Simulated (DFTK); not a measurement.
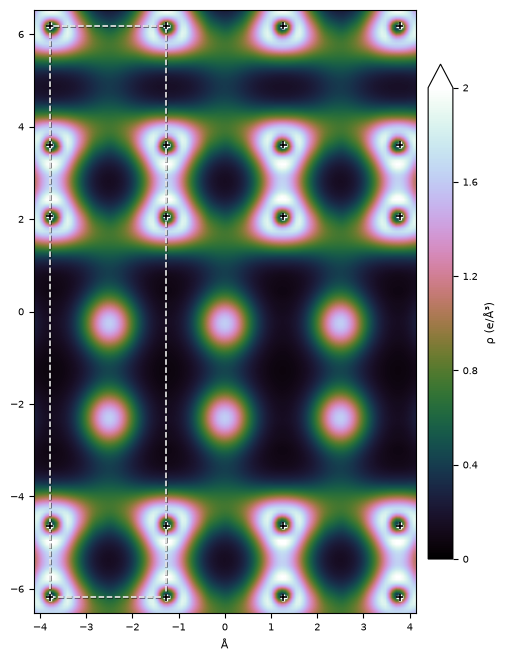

The valence pseudo-density on a plane through atoms (crosses mark nuclei in the plane).

Computed with Kohn-Sham DFT of a periodic cell, PBE, dojo.nc.sr.PBE.v0_4_1.standard.upf in DFTK 0.8.2.

Candidates:
A. TaN, a = 4.42 Å, b = 4.42 Å, c = 4.42 Å, α = 90.00°, β = 90.00°, γ = 90.00°. Space group Fm-3m; a cell that goes back to a database of computed crystals (as listed there, or changed since), not necessarily the ambient phase.
B. C, a = 2.52 Å, b = 2.52 Å, c = 12.36 Å, α = 90.00°, β = 90.00°, γ = 120.00°. Space group P6₃/mmc; not relaxed (largest force 0.3 eV/Å); computed pressure about 2 GPa in this cell.
C. SiC, a = 3.08 Å, b = 3.08 Å, c = 5.05 Å, α = 90.00°, β = 90.00°, γ = 120.00°. Space group P6₃mc; not relaxed (largest force 0.8 eV/Å); computed pressure about 4 GPa in this cell.

### Which system is this?

Candidate B: C on the (010) plane of the conventional cell, which holds C. C–C (1.54 Å): the density is about 1.6 e/Å³ at the midpoint.

Run times: 3 timed runs behind this (PBE single point; inputs of 2 to 12 atoms) needed 1.7 to 12 min of wall time each, on one thread of Intel Xeon Platinum 8259CL (Skylake/Cascade Lake) or Intel Xeon Platinum 8488C (Sapphire Rapids). Launch command: `julia --threads=1 run.jl`. The hosts were shared, so the times are rough.
